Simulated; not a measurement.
The coordinates of a crystal:

```cif
data_structure
_symmetry_space_group_name_H-M 'P -3 m 1'
_symmetry_Int_Tables_number 164
_cell_length_a 3.1265
_cell_length_b 3.1265
_cell_length_c 25.2111
_cell_angle_alpha 90.000
_cell_angle_beta 90.000
_cell_angle_gamma 120.000
_cell_volume 213.42
loop_
_atom_site_label
_atom_site_type_symbol
_atom_site_symmetry_multiplicity
_atom_site_Wyckoff_symbol
_atom_site_fract_x
_atom_site_fract_y
_atom_site_fract_z
_atom_site_occupancy
N1 N 2 d 0.66667 0.33333 0.30792 1
Nb1 Nb 2 c 0.00000 0.00000 0.34360 1
N2 N 2 d 0.33333 0.66667 0.39760 1
Nb2 Nb 2 d 0.66667 0.33333 0.44868 1
N3 N 1 b 0.00000 0.00000 0.50000 1
```

Q: Say what kind of structure these coordinates give.

A: Its composition is Nb₄N₅. There are 9 atoms in the cell: 4 Nb, 5 N. The polyhedra are NbN6 octahedra; they share corners and edges. Nb bonds to six N in a distorted octahedral arrangement at 2.02 to 2.26 Å. N takes three kinds of site: 2d with three Nb in a trigonal pyramidal arrangement at 2.02 Å; 2d with six Nb in an octahedral arrangement at 2.22 to 2.26 Å; 1b with six Nb in an octahedral arrangement at 2.22 Å. Some metal-metal contacts may not be counted. The contacts within bonding distance build Nb4N5 layers parallel to (001).

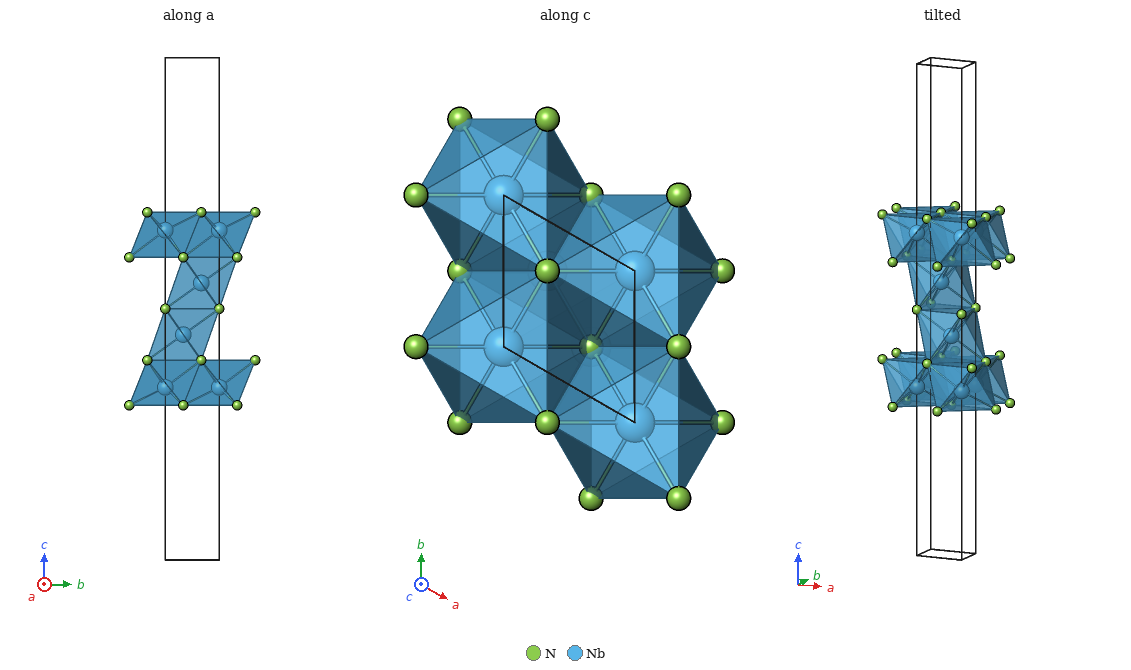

View along the a axis, along the c axis and slightly off an axis, drawn as a polyhedral model. Atoms at the boundary of the simulation cell (the box) are drawn once for each face, edge or corner they touch. A few atoms beyond the faces are included. Colours: niobium blue, nitrogen green.

Starting structure: a structure based on an entry of the Crystallography Open Database, from which, or from its relaxed cell, a slab was cut. The atoms were relaxed in a fixed cell with the program, DFT PBE, scalar-relativistic, plane waves, PAW.

The PBE relaxation behind this (9 atoms in its input) took 49 s on one thread of Intel Xeon 6975P-C (Granite Rapids), with a peak memory of 0.52 GiB. Command: `dft run input.yaml --threads 1 --pin off --max-ram 2560MiB --backend cpu --events-out ev --progress --plain --runs-dir out`. The host was shared, and the program was a development build.
